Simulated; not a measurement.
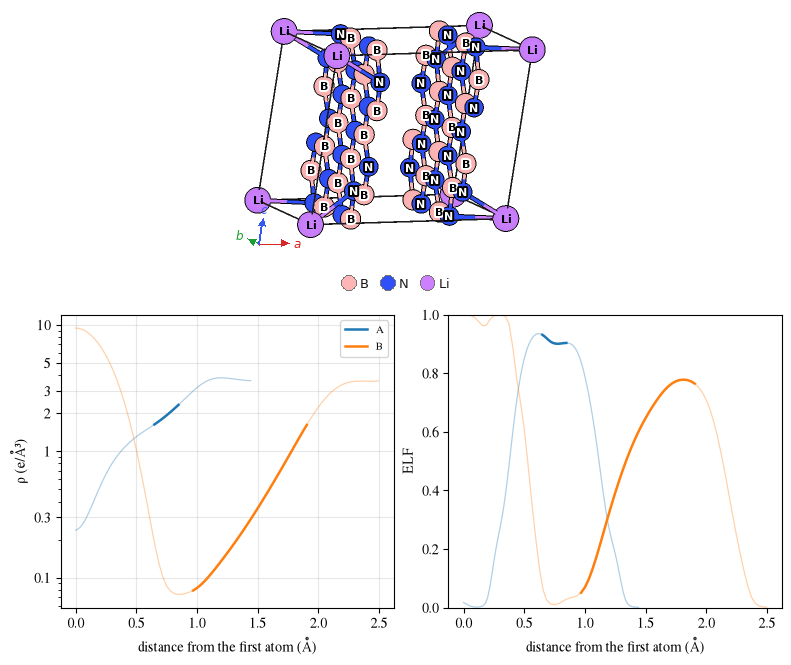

*LiB24N24 (cell with a defect). Valence pseudo-density and ELF along straight lines between neighbouring atoms. Thin, pale parts lie inside the atomic spheres. The structure is drawn too.*

The program warned that a starting moment wasn't kept; spin-polarised, but the moments vanished.

All numbers below come from DFT PBE, scalar-relativistic, plane waves, PAW.

The density is the valence pseudo-density of a PAW calculation; it isn't the true density close to the nuclei.

Input

```
crystal:
  lattice:
    - [0.0, 0.0, 8.3431560662]
    - [7.5365434625, -4.3512253968, 0.0]
    - [0.0, 8.7024507937, 0.0]
  atoms:
    - { symbol: B, position: [0.25, 0.0, 0.1666666667], spin: 0.077 }
    - { symbol: B, position: [0.25, 0.5, 0.1666666667] }
    - { symbol: B, position: [0.25, 0.3333333333, 0.3333333333] }
    - { symbol: B, position: [0.25, 0.1666666667, 0.5] }
    - { symbol: B, position: [0.25, 0.0, 0.6666666667] }
    - { symbol: B, position: [0.25, 0.8333333333, 0.3333333333] }
    - { symbol: B, position: [0.25, 0.6666666667, 0.5] }
    - { symbol: B, position: [0.25, 0.5, 0.6666666667] }
    - { symbol: B, position: [0.25, 0.3333333333, 0.8333333333] }
    - { symbol: B, position: [0.25, 0.1666666667, 0.0], spin: 0.077 }
    - { symbol: B, position: [0.25, 0.8333333333, 0.8333333333], spin: 0.077 }
    - { symbol: B, position: [0.25, 0.6666666667, 0.0] }
    - { symbol: B, position: [0.75, 0.1666666667, 0.1666666667], spin: 0.077 }
    - { symbol: B, position: [0.75, 0.6666666667, 0.1666666667] }
    - { symbol: B, position: [0.75, 0.5, 0.3333333333] }
    - { symbol: B, position: [0.75, 0.3333333333, 0.5] }
    - { symbol: B, position: [0.75, 0.1666666667, 0.6666666667] }
    - { symbol: B, position: [0.75, 0.0, 0.3333333333] }
    - { symbol: B, position: [0.75, 0.8333333333, 0.5] }
    - { symbol: B, position: [0.75, 0.6666666667, 0.6666666667] }
    - { symbol: B, position: [0.75, 0.5, 0.8333333333] }
    - { symbol: B, position: [0.75, 0.3333333333, 0.0] }
    - { symbol: B, position: [0.75, 0.0, 0.8333333333], spin: 0.077 }
    - { symbol: B, position: [0.75, 0.8333333333, 1.0], spin: 0.077 }
    - { symbol: "N", position: [0.75, 0.0, 0.1666666667], spin: 0.077 }
    - { symbol: "N", position: [0.75, 0.5, 0.1666666667] }
    - { symbol: "N", position: [0.75, 0.3333333333, 0.3333333333] }
    - { symbol: "N", position: [0.75, 0.1666666667, 0.5] }
    - { symbol: "N", position: [0.75, 0.0, 0.6666666667] }
    - { symbol: "N", position: [0.75, 0.8333333333, 0.3333333333] }
    - { symbol: "N", position: [0.75, 0.6666666667, 0.5] }
    - { symbol: "N", position: [0.75, 0.5, 0.6666666667] }
    - { symbol: "N", position: [0.75, 0.3333333333, 0.8333333333] }
    - { symbol: "N", position: [0.75, 0.1666666667, 0.0], spin: 0.077 }
    - { symbol: "N", position: [0.75, 0.8333333333, 0.8333333333], spin: 0.077 }
    - { symbol: "N", position: [0.75, 0.6666666667, 0.0] }
    - { symbol: "N", position: [0.25, 0.1666666667, 0.1666666667], spin: 0.077 }
    - { symbol: "N", position: [0.25, 0.6666666667, 0.1666666667] }
    - { symbol: "N", position: [0.25, 0.5, 0.3333333333] }
    - { symbol: "N", position: [0.25, 0.3333333333, 0.5] }
    - { symbol: "N", position: [0.25, 0.1666666667, 0.6666666667] }
    - { symbol: "N", position: [0.25, 0.0, 0.3333333333] }
    - { symbol: "N", position: [0.25, 0.8333333333, 0.5] }
    - { symbol: "N", position: [0.25, 0.6666666667, 0.6666666667] }
    - { symbol: "N", position: [0.25, 0.5, 0.8333333333] }
    - { symbol: "N", position: [0.25, 0.3333333333, 0.0] }
    - { symbol: "N", position: [0.25, 0.0, 0.8333333333], spin: 0.077 }
    - { symbol: "N", position: [0.25, 0.8333333333, 1.0], spin: 0.077 }
    - { symbol: Li, position: [0.0, 0.0, 0.0], spin: 0.077 }
  host:
    lattice:
      - [2.5121811542, 0.0, 0.0]
      - [-1.2560905771, 2.1756126984, 0.0]
      - [0.0, 0.0, 8.3431560662]
    atoms:
      - { symbol: B, position: [0.3333333333, 0.6666666667, 0.25] }
      - { symbol: B, position: [0.6666666667, 0.3333333333, 0.75] }
      - { symbol: "N", position: [0.3333333333, 0.6666666667, 0.75] }
      - { symbol: "N", position: [0.6666666667, 0.3333333333, 0.25] }
basis:
  ecutwfc: 420
  xc_grid: 2
kpoints:
  mp_grid: { grid: [3, 3, 3], shift: [0.0, 0.0, 0.0] }
hamiltonian:
  xc: pbe
scf:
  occupations: { method: gaussian, width: 0.01 }
output:
  forces: true
  stress: false
  eigenvalues: true
  populations: true
  charged_corrections:
    defect_position: [0.0, 0.0, 0.0]
    epsilon: [[5.4678, 0.0, 0.0], [0.0, 5.4678, 0.0], [0.0, 0.0, 2.1413]]
  write_density: true
  write_potential: true
  elf: true
  volumetric_format: npy
magnetization:
  spin_polarized: true
relax:
  adjacent_minimum: "off"
  f_tol: 0.025
  max_steps: 45
```

Command:

```sh
dft run input.yaml --threads 4 --pin off --max-ram 8192MiB --backend cpu --events-out ev --progress --plain --runs-dir out
```

The fields are those of the relaxed geometry.

Which curve belongs to which contact (B–N and Li–N)? The first atom named is at distance zero.

Answer. Curve A: B–N (1.44 Å): ρ is about 1.8 e/Å³ halfway; the ELF peaks at about 0.95 between the atoms. Curve B: Li–N (2.50 Å): the density is about 0.16 e/Å³ at the midpoint; the ELF peaks at about 0.80 in the valence shell of N, 0.7 Å from its nucleus, and is about 0.40 at the midpoint.

Run time: the PBE relaxation behind this (49 atoms in its input) needed 5.4 min of wall time on 4 threads of Arm Neoverse V1, with a peak memory of 2.6 GiB. The machine was shared, and the program was a development build.
